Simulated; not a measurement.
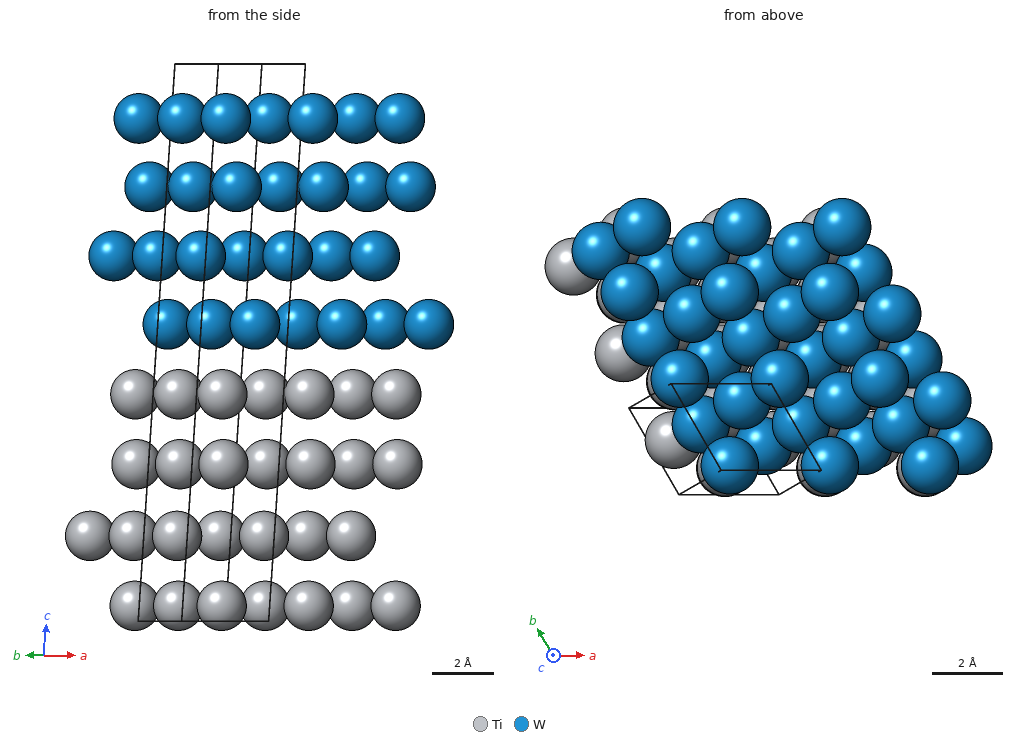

A spheres-only picture of a periodic stack of two materials, seen from the side and from above; the box is the simulation cell in a reduced setting, and 3×3 cells are drawn in the plane (a layer on the cell's face shows at both ends).

> What does the stack consist of?

Ti (1 1 1) (Fm-3m, 4 atoms) and W (1 1 1) (Fm-3m, 4 atoms).

> Give the in-plane cell and the period of the stack.

The in-plane vectors are 2.87 and 2.87 Å long, those of Ti, to which W is strained; the stack repeats after 18.4 Å.

The atoms and the stacking vector were relaxed with DFT PBEsol, scalar-relativistic, plane waves, PAW, the in-plane cell held. The two parents, named as they started, are listed structures, not always the stable forms, and thin layers can change their stacking on relaxation.

The PBEsol cell relaxation behind this (8 atoms in its input) took 5.9 min of wall time on one thread (processor not recorded). The program was a development build.
